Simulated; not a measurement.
**Band-structure calculation of Li$_{2}$HfO$_{3}$ (part 1 of 2)**

The run: band-structure calculation of Li$_{2}$HfO$_{3}$ (12 atoms in the cell). Method and program: DFT, r2SCAN+rVV10, plane waves, PAW, no spin polarisation.

The structure derives from a Materials Project entry. The geometry comes from this level: r2scan-rvv10. Figures and captions count atoms from 1; the log counts them from 0 in places.

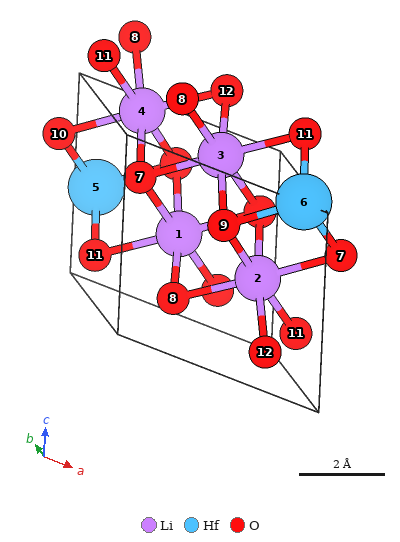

**Figure 1.** The input geometry (ball-and-stick view of the cell of the calculation, seen slightly off an axis; bonded neighbours outside the cell are drawn too; atoms are numbered from 1 in the order of the input).

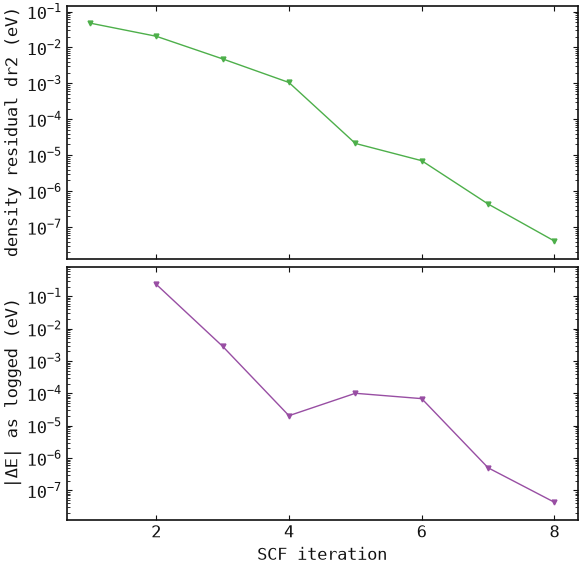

**Figure 2.** Convergence of the self-consistent field: density residual dr2 and size of the energy change against the SCF iteration. The residual falls at every step.

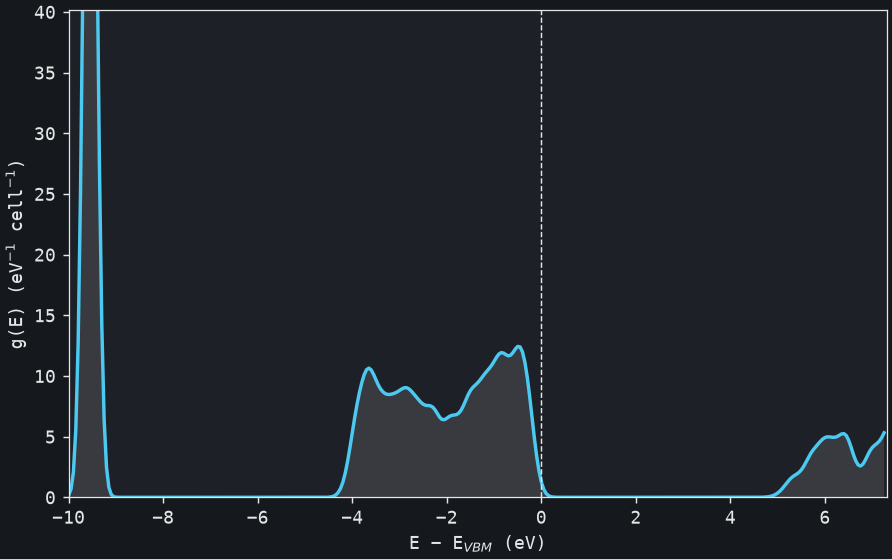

**Figure 3.** Density of states (the curve is built from the levels of the k mesh with Gaussians 0.3 eV wide, which also blur the band edges), with energies from the valence-band top. There is a gap of 4.89 eV on the k-point mesh. Small ripples come from the finite k-point mesh.

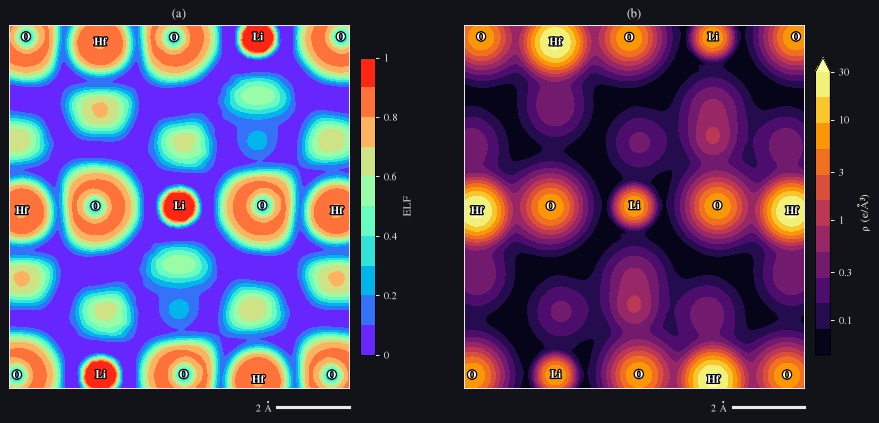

**Figure 4.** (a) ELF; (b) valence electron density on the (111) plane of the conventional cell. The section cuts through Li, Hf and O sites. Hf–O (2.08 Å): the density is about 0.78 e/Å³ at the midpoint; the ELF peaks at about 0.80 in the valence shell of O, 0.6 Å from its nucleus, and drops to about 0.15 between the two atoms. Li–O (2.33 Å): ρ at the midpoint is about 0.16 e/Å³; the ELF is about 0.45 at the midpoint (a closed-shell, largely ionic contact). Away from the nuclei the density in this plane falls to 0.05 e/Å³ at its lowest. The strong features right at Li and Hf lie inside the PAW spheres (semicore, d or f shells) and say nothing about bonding. The fields are those of the smooth PAW valence density.

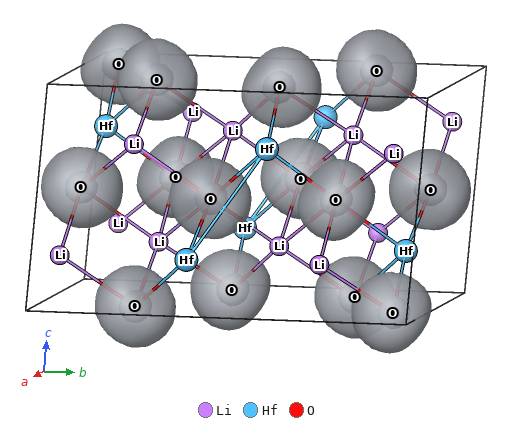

**Figure 5.** Isosurface of the ELF at 0.7 (grey), seen slightly off an axis. Only the valence region is drawn (cores and ρ < 0.01 e/Å³ removed). Sticks mark near contacts. The outline is the cell set on symmetry axes. Profiles from the grid: Li–O (2.04 Å): the ELF is about 0.55 at the midpoint. Hf–O (2.06 Å): the ELF peaks at about 0.80 in the valence shell of O, 0.6 Å from its nucleus, and drops to about 0.15 between the two atoms.

These pictures come from the run below.

The input
```yaml
crystal:
  lattice:
    - [2.6565003983, -4.4780557733, 0.008024721]
    - [2.6565003983, 4.4780557733, 0.008024721]
    - [-1.9885770556, 0.0, 4.9416047794]
  atoms:
    - { symbol: Li, position: [0.4162095591, 0.5666803578, 0.4913372606] }
    - { symbol: Li, position: [0.7333257706, 0.2496111851, 0.4912981568] }
    - { symbol: Li, position: [0.5666803578, 0.4162095591, 0.9913372606] }
    - { symbol: Li, position: [0.2496111851, 0.7333257706, 0.9912981568] }
    - { symbol: Hf, position: [0.0830462051, 0.8998893053, 0.4912905129] }
    - { symbol: Hf, position: [0.8998893053, 0.0830462051, 0.9912905129] }
    - { symbol: O, position: [0.1469395833, 0.2989696191, 0.7522482183] }
    - { symbol: O, position: [0.2989696191, 0.1469395833, 0.2522482183] }
    - { symbol: O, position: [0.4914693456, 0.991468223, 0.7412921765] }
    - { symbol: O, position: [0.8360117421, 0.6839810939, 0.7303346748] }
    - { symbol: O, position: [0.991468223, 0.4914693456, 0.2412921765] }
    - { symbol: O, position: [0.6839810939, 0.8360117421, 0.2303346748] }
kpoints:
  mp_grid: { grid: [6, 6, 6] }
  band_path:
    path:
      - [0.0, 0.0, 0.0]
      - [-0.5, 0.5, 0.0]
      - [-0.5, 0.5, 0.5]
      - [0.0, 0.0, 0.5]
      - [-0.5, 0.0, 0.5]
      - [-0.5, 0.0, 0.0]
    npoints: 1
hamiltonian:
  xc: r2scan
  dispersion: rvv10
scf:
  occupations: { method: fermi_dirac, width: 0.03 }
  n_extra_bands: 7
output:
  forces: true
  stress: true
  eigenvalues: true
  write_density: true
  write_potential: true
  elf: true
  volumetric_format: npy
```

Command:
```bash
dft run input.yaml --threads 4 --pin off --max-ram 4608MiB --backend cpu --events-out ev --progress --plain --runs-dir out
```

Output
```
scf.n_extra_bands = 7 over 50 filled bands (N_el = 100.0): the run solves 57 bands
Engine: dft, aarch64-unknown-linux-gnu
Pseudopotentials: kind: paw
Pseudopotential: Li, paw, valence charge 3, recommended cutoff 500 eV (meta_gga), Li.paw
Pseudopotential: Hf, paw, valence charge 26, recommended cutoff 500 eV (meta_gga), Hf.paw
Pseudopotential: O, paw, valence charge 6, recommended cutoff 500 eV (meta_gga), O.paw
Functional definition: r2SCAN+rVV10
  parameter k0 = 0.174
  parameter k1 = 0.065
  parameter a1 = 4.9479
  exchange = r2scan_x(k0 = k0, k1 = k1, a1 = a1)
  correlation = r2scan_c + rvv10(11.95, 0.0093)
Crystal: 12 atoms, lattice volume = 117.713 Å³
Basis set: ecut = 500 eV, 2993 PW (Γ), exchange–correlation on 180×180×180 points (64 copies of the dense FFT grid, shifted against one another)
Bands: 57, of which v1, the nominal top of the filled ones, is band 50 counted from 1 (49 counted from 0)
Symmetry: 2 space group operations
Space group: Cc (ITA 9), of the structure as read, at distance tolerance 4.9e-5 Å
k-points: 68 of 216 (time reversal used)
Non-local potential: Li, projectors of the file, l = 0: 3, l = 1: 2, l = 2: 1
Non-local potential: Hf, projectors of the file, l = 0: 3, l = 1: 2, l = 2: 2, l = 3: 3
Non-local potential: O, projectors of the file, l = 0: 2, l = 1: 2, l = 2: 1
PAW form: soft (Blöchl's): semilocal exchange-correlation on the pseudo side does not see the compensation charge
rVV10 density: all electrons in the spheres
PAW frozen core: Hf, regenerated for the run's functional (the file was generated under x = pbe(κ = 0.804, μ = 0.2195149727645171), c = pbe(β = 0.06672455060314922))
PAW frozen core: O, regenerated for the run's functional (the file was generated under x = pbe(κ = 0.804, μ = 0.2195149727645171), c = pbe(β = 0.06672455060314922))
PAW one-centre angular grid: Li, 302 points (default); XC on 327 of its mesh's 2665 points in the sphere
PAW one-centre angular grid: Hf, 974 points (default); XC on 160 Gauss nodes
PAW one-centre angular grid: O, 302 points (default); XC on 160 Gauss nodes
Initial density: superposition of atomic densities (neutral atoms: chi_scale 0, normalization atom), corrected by the library's trained network
Initial wavefunctions: pseudopotential atomic-orbital guess
Functional: x = r2scan, c = r2scan + rvv10(b = 11.95, C = 0.0093); τ floored in thin density (d = 2e-4 eV/Å³)
SCF iter   1: F=—  HF=-35710.823224 eV  |F-HF|=—  |Δ(HF+E_count)|=         —  Δρ=7.57e-3  dr2=4.77e-2  dr2_τ=4.69e-1  ethr=1.77e-3  ⟨swp⟩=6.2  Hψ=13459  notcnv=0  defer=1
preconditioner: auto → Resta (q_TF=auto, 2.655 Å⁻¹)  ε∞=4.4  [insulator: Δε(μ)=4.958 eV  Ē_g=17.361 eV  σ=0.030 eV  W_gap=1.00  n_scr=38 (ndim 8)  ℏωp=32.1 eV  f_vac=0.000  D(μ)=0.00/eV (n_scr^D=0)  ε∞_Penn≈4.4]
SCF iter   2: F=—  HF=-35711.059678 eV  |F-HF|=—  |Δ(HF+E_count)|=   2.36e-1  Δρ=4.53e-3  dr2=2.05e-2  dr2_τ=2.13e-3  ethr=4.77e-5  ⟨swp⟩=2.1  Hψ=8346  notcnv=0  defer=95
SCF iter   3: F=—  HF=-35711.056806 eV  |F-HF|=—  |Δ(HF+E_count)|=   2.87e-3  Δρ=2.92e-3  dr2=4.81e-3  dr2_τ=8.41e-4  ethr=2.05e-5  ⟨swp⟩=2.0  Hψ=6339  notcnv=0  defer=95
SCF iter   4: F=—  HF=-35711.056827 eV  |F-HF|=—  |Δ(HF+E_count)|=   2.05e-5  Δρ=9.66e-4  dr2=1.06e-3  dr2_τ=8.36e-5  ethr=4.81e-6  ⟨swp⟩=2.0  Hψ=6773  notcnv=0  defer=95
SCF iter   5: F=—  HF=-35711.056725 eV  |F-HF|=—  |Δ(HF+E_count)|=   1.01e-4  Δρ=1.83e-4  dr2=2.14e-5  dr2_τ=4.67e-6  ethr=1.06e-6  ⟨swp⟩=2.0  Hψ=6358  notcnv=0  defer=95
SCF iter   6: F=—  HF=-35711.056794 eV  |F-HF|=—  |Δ(HF+E_count)|=   6.90e-5  Δρ=7.14e-5  dr2=7.08e-6  dr2_τ=5.53e-7  ethr=2.14e-8  ⟨swp⟩=2.2  Hψ=5256  notcnv=0  defer=95
SCF iter   7: F=—  HF=-35711.056794 eV  |F-HF|=—  |Δ(HF+E_count)|=   5.03e-7  Δρ=1.80e-5  dr2=4.42e-7  dr2_τ=2.16e-8  ethr=7.08e-9  ⟨swp⟩=2.0  Hψ=6351  notcnv=0  defer=95
SCF iter   8: F=-35711.056794 eV  HF=-35711.056794 eV  |F-HF|=2.71e-8  |Δ(HF+E_count)|=   4.31e-8  Δρ=5.76e-6  dr2=4.11e-8  dr2_τ=3.89e-9  ethr=1.00e-10  ⟨swp⟩=13.9  Hψ=32115  notcnv=0
SCF 1 converged in 8 iterations: F = -35711.056794 eV  dr2 = 4.11e-8
  greatest PAW one-centre occupation: 0.999 electrons in one spin orbital (limit 2), on the Li atom at site 2 (counted from 0), in its partial waves of l = 0
NSCF: frozen V_eff on 6 k-points
SCF converged after 8 iterations
Free energy (F): -35711.056794 eV
Harris-Foulkes:  -35711.056794 eV  (|F-HF|=2.71e-8)
Internal energy: -35711.056794 eV  (E = F + TS)
E sigma→0 (E₀):  -35711.056794 eV
Fermi energy:    11.430183 eV
--- Per-component energies (eV) ---
  E_band       = -595.697674
  E_kinetic    = 1998.713326
  E_local      = -15587.756292  (includes V_loc(G=0)·N_el)
  E_nonlocal   = -2341.627079
  E_hartree    = 6997.421899
  E_xc         = -1048.721359
  E_vxc        = -1288.851798  (∫ρ·V_xc dr)
  E_paw        = -14953.351144  (= ΣΔE_a)
  E_vpaw       = 2554.855130  (= ΣTr[D̂ρ^β])
  E_aug_tail   = 0.004262  (compensation charges beyond the density's cutoff)
  E_vtau       = 74.120377  (kinetic-family band-sum trace: ∫τ·v_τ [+ j·A + Jᵃ·Aᵃ] dr)
  E_ewald      = -10776.191805
  E_core_change = 0.451398  (= ΣΔE_core)
  E_smearing   = -0.000000  (= −TS)
  E_closure    = -0.000000  (closes the sum)
  Σ components = -35711.056794   (vs F -35711.056794, Δ=0.00e0)
--- Forces (eV/Å), atoms counted from 1 ---
  atom   1  Li     0.00008313    -0.00040035    -0.00007438
  atom   2  Li     0.00000521     0.00408515    -0.00000521
  atom   3  Li     0.00008313     0.00040035    -0.00007438
  atom   4  Li     0.00000521    -0.00408515    -0.00000521
  atom   5  Hf     0.00005725     0.00303028    -0.00000175
  atom   6  Hf     0.00005725    -0.00303028    -0.00000175
  atom   7  O     -0.00268157    -0.00161121    -0.00182667
  atom   8  O     -0.00268157     0.00161121    -0.00182667
  atom   9  O     -0.00004939    -0.00000486     0.00003870
  atom  10  O      0.00258589     0.00160852     0.00186776
  atom  11  O     -0.00004939     0.00000486     0.00003870
  atom  12  O      0.00258589    -0.00160852     0.00186776
  max |Σ_I F_I| component: 3.11e-6 eV/Å
--- Stress (GPa, compression-positive) ---
       -0.017943      -0.000000      -0.018828
       -0.000000      -0.022748       0.000000
       -0.018822       0.000000      -0.031257
  P = ⅓ Tr σ = -0.0240 GPa (-0.240 kbar)
--- Band table (eV; the first three rows and the last of 68) ---
```

The r2SCAN+rVV10 single point behind this (12 atoms in its input) took 40 s of wall time on 4 threads of Arm Neoverse V1, with a peak memory of 1 GiB. The host was shared with other jobs. The program was a development build.
